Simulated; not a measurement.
```xyz
8
Lattice="5.4697 0.0000 0.0000 0.0000 5.4697 0.0000 0.0000 0.0000 5.4697" Properties=species:S:1:pos:R:3 pbc="T T T"
Si    1.3674    1.3674    1.3674
Si    4.1023    4.1023    1.3674
Si    4.1023    1.3674    4.1023
Si    1.3674    4.1023    4.1023
Si    0.0000    0.0000    0.0000
Si    2.7348    2.7348    0.0000
Si    2.7348    0.0000    2.7348
Si    0.0000    2.7348    2.7348
```

Space group Fd-3m.

Method: DFT PBE0, scalar-relativistic, plane waves, PAW.

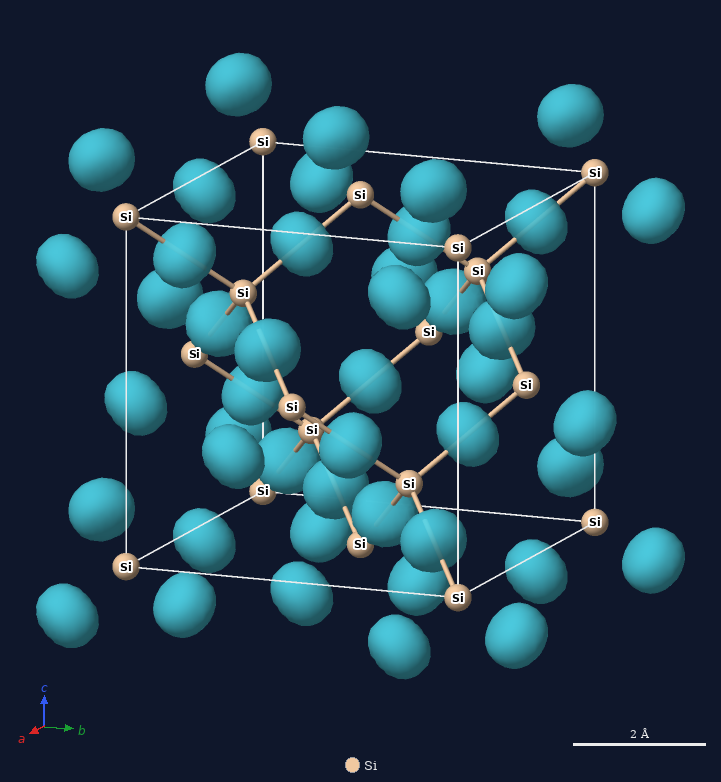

Si. Isosurface of the electron localisation function at 0.9 (cyan), seen slightly off an axis. Core shells and regions of very low density are left out. Sticks mark near contacts.

**Identify the bonds, lone pairs and shells in this picture.**

At this value the surface marks out 16 regions between bonded Si–Si atoms (shared pairs), counted in one cell of 8 atoms. Any copies at cell faces, edges or corners count once.

Values along some short contacts:
Si–Si (2.37 Å): the ELF peaks at about 0.95 between the atoms, as expected for localised, covalent bonding.

**Does the calculation make it a metal, or give it a gap?**

It is gapped, with a Kohn–Sham gap of 1.8 eV at the computed k-points, an upper bound to the gap of this method.

Cost: the PBE0 single point behind this (2 atoms in its input) took 3.4 min (wall time) on 2 threads of Arm Neoverse V2, with a peak memory of 1.2 GiB. Command: `dft run input.yaml --threads 2 --pin off --max-ram 5120MiB --backend cpu --events-out ev --progress --plain --runs-dir out`. The host was shared with other jobs. The program was a development build.
